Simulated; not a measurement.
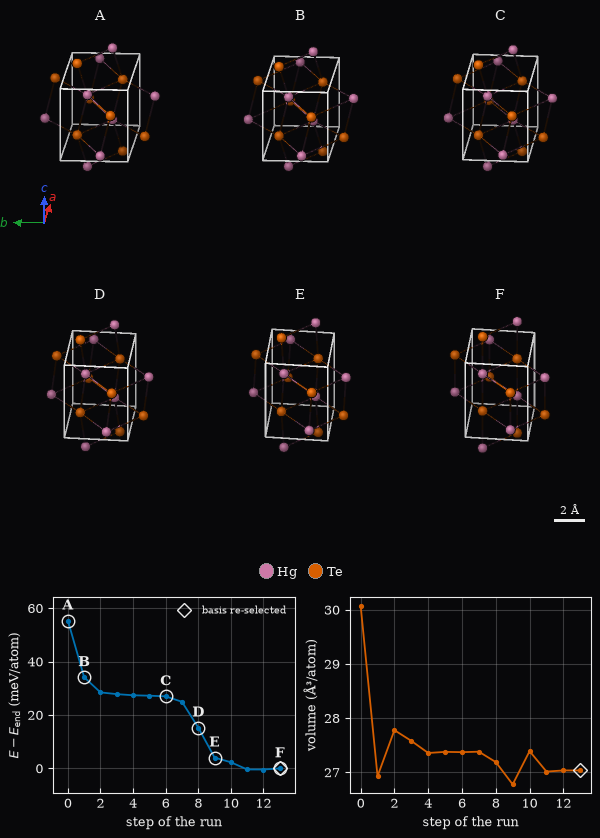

Frames of a relaxation of solid HgTe (set up in Cmcm), marked on the history of the run. The picture is a ball-and-stick view of the cell of the calculation, seen from a free direction.

The calculation used DFT PBEsol, scalar-relativistic, plane waves, PAW. Settings: plane-wave cutoff 420 eV; k-point mesh 10 × 10 × 8; occupations gaussian; smearing width 0.1 eV; no spin polarisation; cell and atoms relaxed; force threshold 0.005 eV/Å; at most 80 steps.

Question: Describe the path.

Answer: The largest moves relative to the cell, 0.56 Å, are those of Hg atoms. Largest moves by element: Hg 0.56 Å, Te 0.21 Å. Cell: a = b 4.580 → 4.242 Å (−7.4 %), c 5.798 → 6.009 Å (+3.6 %), γ 98.4° → 90.0°. Volume −10.1 %. Some distances before and after: Hg–Te 3.871 → 3.000 Å, Hg–Te 3.063 → 3.000 Å, Hg–Te 3.032 → 3.004 Å. New near contacts form, among them: Hg–Te (3.87 → 3.00 Å). Among the angles between lasting bonds that change: Te–Hg–Te 146.0° → 179.9°, Hg–Te–Hg 146.0° → 179.9°, Te–Hg–Te 107.0° → 90.0°. The space group (tolerance 0.01 Å) goes from Cmcm (No. 63) to Fm-3m (No. 225). The energy falls by 55.4 meV per atom in 12 accepted moves (13 points after the start). Largest force component: 0.15 eV/Å at the start, 0.0006 eV/Å at the end. Pressure: −3.37 GPa at the start and −0.01 GPa at the end. The SCF was repeated once at an unchanged geometry on a basis and grid sized afresh for the cell, which shifted the energy by 0.4 meV per atom at most. Energy changes below include the shifts from bases selected anew. From step 0 to 1: Hg atoms move most (0.02 Å), volume −10.5 %, energy −21.2 meV per atom. From step 1 to 6: Hg atoms move most (0.06 Å), volume +1.7 %, energy −7.2 meV per atom. From step 6 to 8: Hg atoms move most (0.21 Å), volume −0.7 %, energy −11.7 meV per atom. From step 8 to 9: Hg atoms move most (0.17 Å), volume −1.5 %, energy −11.2 meV per atom. From step 9 to 13: Hg atoms move most (0.11 Å), volume +1.0 %, energy −4.1 meV per atom.

```json
{"step": "0", "E − E(0), meV/atom": "0.00", "largest force component, eV/Å": "0.1479", "pressure, GPa": "-3.37", "volume, Å³/atom": "30.077", "note": ""}
{"step": "1", "E − E(0), meV/atom": "-21.23", "largest force component, eV/Å": "0.1407", "pressure, GPa": "1.94", "volume, Å³/atom": "26.929", "note": ""}
{"step": "2", "E − E(0), meV/atom": "-26.90", "largest force component, eV/Å": "0.0185", "pressure, GPa": "-0.24", "volume, Å³/atom": "27.780", "note": ""}
{"step": "3", "E − E(0), meV/atom": "-27.55", "largest force component, eV/Å": "0.0164", "pressure, GPa": "-0.07", "volume, Å³/atom": "27.582", "note": ""}
{"step": "4", "E − E(0), meV/atom": "-27.98", "largest force component, eV/Å": "0.0117", "pressure, GPa": "0.08", "volume, Å³/atom": "27.358", "note": ""}
{"step": "5", "E − E(0), meV/atom": "-28.13", "largest force component, eV/Å": "0.0112", "pressure, GPa": "0.05", "volume, Å³/atom": "27.379", "note": ""}
{"step": "6", "E − E(0), meV/atom": "-28.38", "largest force component, eV/Å": "0.0128", "pressure, GPa": "0.06", "volume, Å³/atom": "27.374", "note": ""}
{"step": "7", "E − E(0), meV/atom": "-30.42", "largest force component, eV/Å": "0.0397", "pressure, GPa": "-0.03", "volume, Å³/atom": "27.382", "note": ""}
{"step": "8", "E − E(0), meV/atom": "-40.08", "largest force component, eV/Å": "0.1135", "pressure, GPa": "-0.14", "volume, Å³/atom": "27.190", "note": ""}
{"step": "9", "E − E(0), meV/atom": "-51.32", "largest force component, eV/Å": "0.1456", "pressure, GPa": "0.54", "volume, Å³/atom": "26.778", "note": ""}
{"step": "10", "E − E(0), meV/atom": "-53.06", "largest force component, eV/Å": "0.1492", "pressure, GPa": "-0.73", "volume, Å³/atom": "27.392", "note": ""}
{"step": "11", "E − E(0), meV/atom": "-55.76", "largest force component, eV/Å": "0.0030", "pressure, GPa": "0.05", "volume, Å³/atom": "27.015", "note": ""}
{"step": "12", "E − E(0), meV/atom": "-55.78", "largest force component, eV/Å": "0.0006", "pressure, GPa": "0.00", "volume, Å³/atom": "27.036", "note": ""}
{"step": "13", "E − E(0), meV/atom": "-55.38", "largest force component, eV/Å": "0.0006", "pressure, GPa": "-0.01", "volume, Å³/atom": "27.036", "note": "same geometry, new basis"}
```
